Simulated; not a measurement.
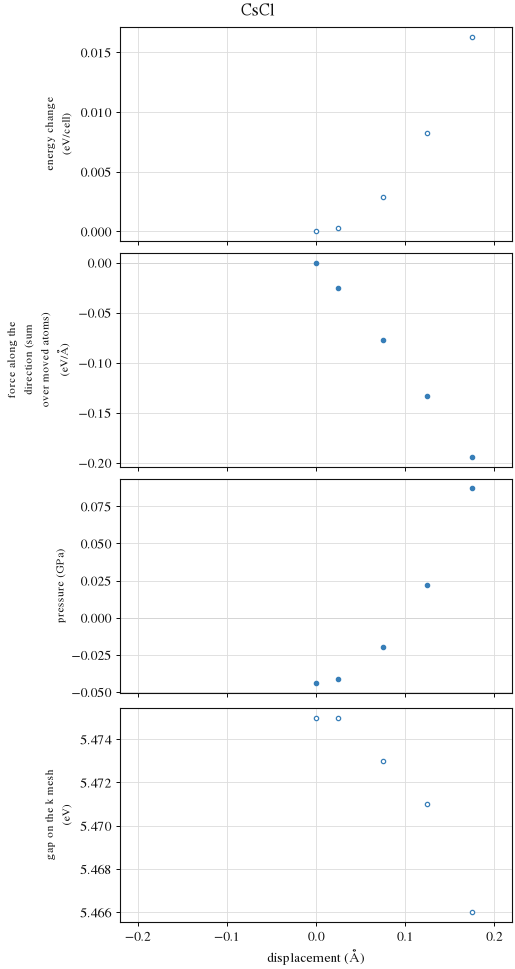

The picture above shows the energy change, force along the direction (sum over moved atoms), pressure and gap on the k mesh against displacement for CsCl, space group Fm-3m (No. 225).

Starting cell:
```xyz
2
Lattice="0.0000 3.5069 3.5069 3.5069 0.0000 3.5069 3.5069 3.5069 0.0000" Properties=species:S:1:pos:R:3 pbc="T T T"
Cs    0.0000    0.0000    0.0000
Cl    3.5069    3.5069    3.5069
```

How it was computed, with an electronic-structure code: all atoms of one element of a crystal moved along a line, all else fixed, by plane-wave density functional theory with PAW datasets, free energies less that of the undisturbed cell, pressure positive in compression; scalar-relativistic. Level: r2SCAN, no spin polarisation.

| setting | value |
| --- | --- |
| wave cutoff | 500 eV |
| k mesh | 6×6×6 |
| occupations | Gaussian |
| smearing width | 0.05 eV |
| k shift | (0, 0, 0) (mesh steps) |
| start | relaxed |
| moved element | Cl |
| direction | (0, 0, −1) (Cartesian unit vector) |

The points at displacement −0.15, −0.05, 0.1 and 0.2 follow from computed ones by symmetry.

The points at displacement −0.200 Å, −0.150 Å, −0.100 Å, −0.050 Å, 0.050 Å, 0.100 Å, 0.150 Å and 0.200 Å are left out of the plot. What values does the calculation give there?

```tsv
displacement (Å)	energy change (eV/cell)	force along the direction (sum over moved atoms) (eV/Å)	pressure (GPa)	gap on the k mesh (eV)
-0.200	0.0216	0.2280	0.128	5.462
-0.150	0.0119	0.1631	0.051	5.469
-0.100	0.0052	0.1050	-0.002	5.472
-0.050	0.0013	0.0514	-0.034	5.474
0.050	0.0013	-0.0514	-0.034	5.474
0.100	0.0052	-0.1050	-0.002	5.472
0.150	0.0119	-0.1631	0.051	5.469
0.200	0.0216	-0.2280	0.128	5.462
```

Timing: 9 of the runs behind this (r2SCAN single point; inputs of 2 atoms) needed 4 to 10 s of wall time each (median 9.3 s), on one thread (processor not recorded). The program was a development build.
